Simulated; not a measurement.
# BaF2: 7 runs along one coordinate

System: BaF2 (Fm-3m, 3 atoms in the cell).
Method: DFT, r2SCAN, PAW with the program's default frozen-core files, scalar-relativistic; harmonic phonons by finite displacements, no spin polarisation.

The 7 runs differ only in the geometry, by an even scaling of the cell at fixed fractional positions. The structure derives from an entry of the Crystallography Open Database.

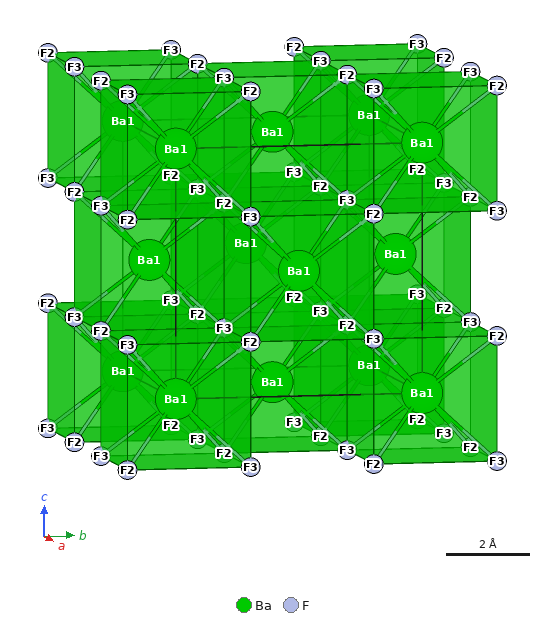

Figure 1. The structure of run 4 (polyhedral view of the cell 4 times as large as that of the calculation, set on its symmetry axes, seen slightly off an axis; polyhedra are completed across the faces of the cell; atoms are numbered from 1 in the order of the input).

### Input of run 4
```yaml
crystal:
  lattice:
    - [3.038403907, 3.038403907, 0.0]
    - [-3.038403907, 3.038403907, 0.0]
    - [0.0, 3.038403907, 3.038403907]
  atoms:
    - { symbol: Ba, position: [0.0, 0.0, 0.0] }
    - { symbol: F, position: [0.25, 0.75, 0.5] }
    - { symbol: F, position: [0.75, 0.25, 0.5] }
kpoints:
  mp_grid: { grid: [6, 6, 6] }
scf:
  occupations: { method: fixed }
hamiltonian:
  xc: r2scan
  pseudopotentials: { kind: paw }
phonons:
  supercell: [1, 1, 1]
```

Command:
```bash
dft run input.yaml --threads 1 --pin off --max-ram 3072MiB --backend cpu --events-out ev --progress --plain --runs-dir out
```

Run 5 differs from it as follows:
```diff
-    - [3.038403907, 3.038403907, 0.0]
-    - [-3.038403907, 3.038403907, 0.0]
-    - [0.0, 3.038403907, 3.038403907]
+    - [3.06567097583, 3.06567097583, 0.0]
+    - [-3.06567097583, 3.06567097583, 0.0]
+    - [0.0, 3.06567097583, 3.06567097583]
```

### Results, with one run withheld

```csv
run,volume per atom (Å³),"free energy per atom, from the lowest run given (meV)",gap on the mesh (eV)
1,16.779,121.21,8.00
2,17.525,63.50,7.96
3,18.066,34.90,7.84
4,18.700,13.23,7.69
5,19.208,?,?
6,19.810,0.00,7.44
7,20.534,4.70,7.28
```

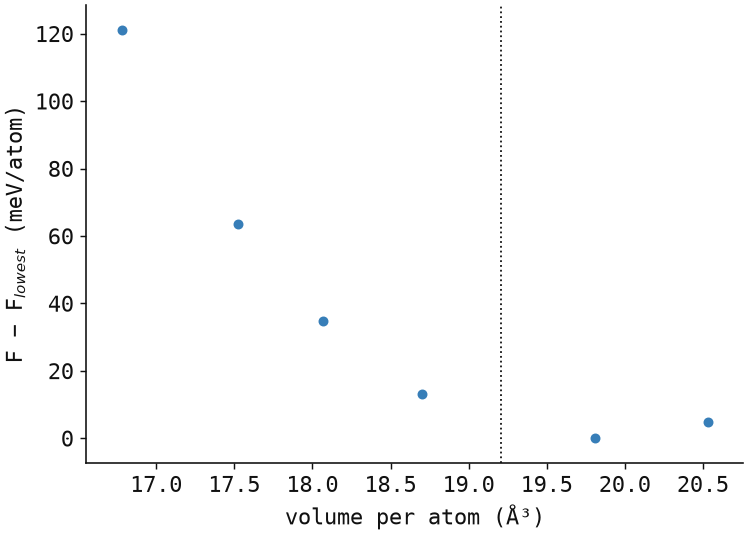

Figure 2. Free energy per atom of the runs given; the dotted line marks run 5.

Estimate the energy of run 5 from the others.

A cubic polynomial in V^(−2/3) (the Birch–Murnaghan form), fitted to the 6 runs given, misses them by at most 0.02 meV per atom. With x = V^(−2/3) − 0.14299 Å⁻², it reads F = 19.003 + 5985.3 x + 4.7757e+05 x² + 1.0651e+06 x³ (meV per atom). At run 5 it gives 3.69 meV per atom, and the run itself gives 3.71. The fit has its minimum at 19.810 Å³ per atom, where V d²F/dV² gives 61.3 GPa: the bulk modulus at this level, since symmetry fixes the shape and the positions. The gap on the mesh goes, without turning, from 8.00 eV in run 1 to 7.28 eV in run 7; run 5 has 7.57 eV. These are gaps of this functional on this mesh, which can miss the band edges; they aren't the measured gap.

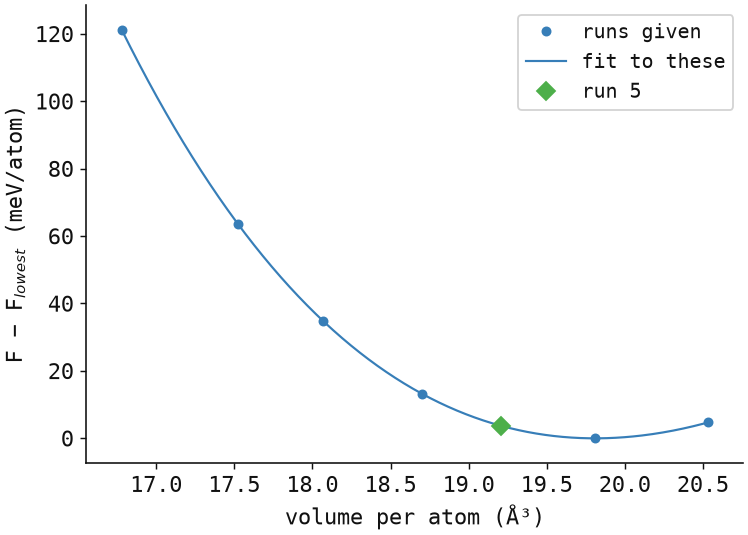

Figure 3. The fit and the withheld run.

### Output, shortened to warnings, some set-up lines, iterations and results (run 5)
```
Basis set: ecut = 500 eV, 1459 PW (Γ), exchange–correlation on 256×256×256 points (512 copies of the dense FFT grid, shifted against one another)
Symmetry: 48 space group operations
k-points: 16 of 216
Initial density: superposition of atomic densities (neutral atoms: chi_scale 0, normalization atom), corrected by the library's trained network
[...]
SCF iter   1: F=—  HF=-7590.622066 eV  |F-HF|=—  |Δ(HF+E_count)|=         —  Δρ=9.02e-3  dr2=4.93e-2  dr2_τ=6.51e-2  ethr=1.77e-3  ⟨swp⟩=5.0  Hψ=1356  notcnv=0  defer=24
SCF iter   2: F=—  HF=-7590.712641 eV  |F-HF|=—  |Δ(HF+E_count)|=   9.06e-2  Δρ=6.39e-3  dr2=8.57e-3  dr2_τ=2.13e-3  ethr=2.06e-4  ⟨swp⟩=2.9  Hψ=643  notcnv=0  defer=27
SCF iter   3: F=—  HF=-7590.710618 eV  |F-HF|=—  |Δ(HF+E_count)|=   2.02e-3  Δρ=1.68e-3  dr2=6.94e-4  dr2_τ=1.54e-4  ethr=3.57e-5  ⟨swp⟩=2.5  Hψ=481  notcnv=0  defer=30
SCF iter   4: F=—  HF=-7590.710604 eV  |F-HF|=—  |Δ(HF+E_count)|=   1.46e-5  Δρ=3.62e-4  dr2=2.14e-5  dr2_τ=5.95e-6  ethr=2.89e-6  ⟨swp⟩=2.7  Hψ=450  notcnv=0  defer=28
SCF iter   5: F=—  HF=-7590.710615 eV  |F-HF|=—  |Δ(HF+E_count)|=   1.10e-5  Δρ=3.14e-5  dr2=3.04e-7  dr2_τ=4.67e-8  ethr=8.90e-8  ⟨swp⟩=2.1  Hψ=449  notcnv=0  defer=26
[... 16 lines ...]
SCF iter   3: F=—  HF=-7590.710604 eV  |F-HF|=—  |Δ(HF+E_count)|=   1.05e-7  Δρ=3.91e-6  dr2=4.41e-9  dr2_τ=7.60e-10  ethr=5.37e-10  ⟨swp⟩=2.0  Hψ=1012  notcnv=0  defer=55
SCF iter   4: F=—  HF=-7590.710604 eV  |F-HF|=—  |Δ(HF+E_count)|=   8.64e-9  Δρ=6.04e-7  dr2=1.19e-10  dr2_τ=1.60e-11  ethr=1.84e-11  ⟨swp⟩=2.3  Hψ=1212  notcnv=0  defer=54
SCF iter   5: F=—  HF=-7590.710604 eV  |F-HF|=—  |Δ(HF+E_count)|=  2.36e-10  Δρ=3.05e-7  dr2=3.45e-11  dr2_τ=2.91e-12  ethr=1.00e-12  ⟨swp⟩=6.0  Hψ=3414  notcnv=0
SCF iter   6: F=-7590.710604 eV  HF=-7590.710604 eV  |F-HF|=5.46e-12  |Δ(HF+E_count)|=  3.64e-12  Δρ=6.97e-8  dr2=1.33e-12  dr2_τ=2.82e-13  ethr=1.00e-12  ⟨swp⟩=5.0  Hψ=3371  …
SCF 4 converged in 6 iterations: F = -7590.710604 eV  dr2 = 1.33e-12
SCF converged after 2 iterations
Free energy (F): -7590.710615 eV
Harris-Foulkes:  -7590.710615 eV  (|F-HF|=0.00e0)
Internal energy: -7590.710615 eV  (E = F + TS)
E sigma→0 (E₀):  -7590.710615 eV
Fermi energy:    2.894675 eV
--- Per-component energies (eV) ---
  E_band       = -112.250064
  E_kinetic    = 588.171454
  E_local      = -1529.988599  (includes V_loc(G=0)·N_el)
  E_nonlocal   = 201.176711
  E_hartree    = 580.744455
  E_xc         = -318.325005
  E_vxc        = -383.931619  (∫ρ·V_xc dr)
  E_paw        = -5657.422016  (= ΣΔE_a)
  E_vpaw       = -173.775752  (= ΣTr[D̂ρ^β])
  E_aug_tail   = 0.002324  (compensation charges beyond the density's cutoff)
  E_vtau       = 24.606544  (kinetic-family band-sum trace: ∫τ·v_τ [+ j·A + Jᵃ·Aᵃ] dr)
  E_ewald      = -1455.077572
  E_core_change = 0.007633  (= ΣΔE_core)
  E_smearing   = -0.000000  (= −TS)
  E_closure    = 0.000000  (closes the sum)
  Σ components = -7590.710615   (vs F -7590.710615, Δ=0.00e0)
--- Forces (eV/Å), atoms counted from 1 ---
  atom   1  Ba    -0.00000000    -0.00000000     0.00000000
  atom   2  F     -0.00000000    -0.00000000    -0.00000000
  atom   3  F      0.00000000     0.00000000    -0.00000000
  max |Σ_I F_I| component: 9.25e-18 eV/Å
--- Phonons: 2 displaced members + reference (amplitude 0.0025 Å, Σ member SCF iterations 12) ---
  symmetry images taken by strict's conditions (phonons.symmetry_images: auto; settled by no image being taken that strict refuses)
  ASR residual: 2.248e-4 → 0.000e0 eV/Å²; symmetrization residual: 1.412e-4 eV/Å²
  largest component of a force at the reference: 8.7e-18 eV/Å
  ASR residual per site (eV/Å²): 2.25e-4 1.90e-4 1.90e-4
  Γ frequencies (cm⁻¹): 0.00 0.00 0.00 200.06 200.06 200.06 255.37 255.37 255.37
  density of states and harmonic sums: on the 17×17×20 q-mesh, interpolated from the force constants of a 1×1×1 supercell (no non-analytic term)
  largest difference from the sums on the solved wave vectors: F 5.72e-1 eV, S 8.31e-4 and C_V 2.58e-4 eV/K
  zero-point energy: 0.097440 eV/cell   skipped modes (ω ≤ 0): 3   left out of the sums: 5.77e-5 of the cell's modes: C_V's classical limit lies that fraction below 3 k_B per atom; for a crystal, a wire or a layer, F and S can be off by more, and a phonons.interpolated_qmesh denser along its …
```

Time and hardware: 7 timed runs behind this (r2SCAN phonon) took 26 to 39 s of wall time each (median 29 s), on one thread of Intel Xeon 6975P-C (Granite Rapids). The hosts were shared with other jobs. The program was a development build.
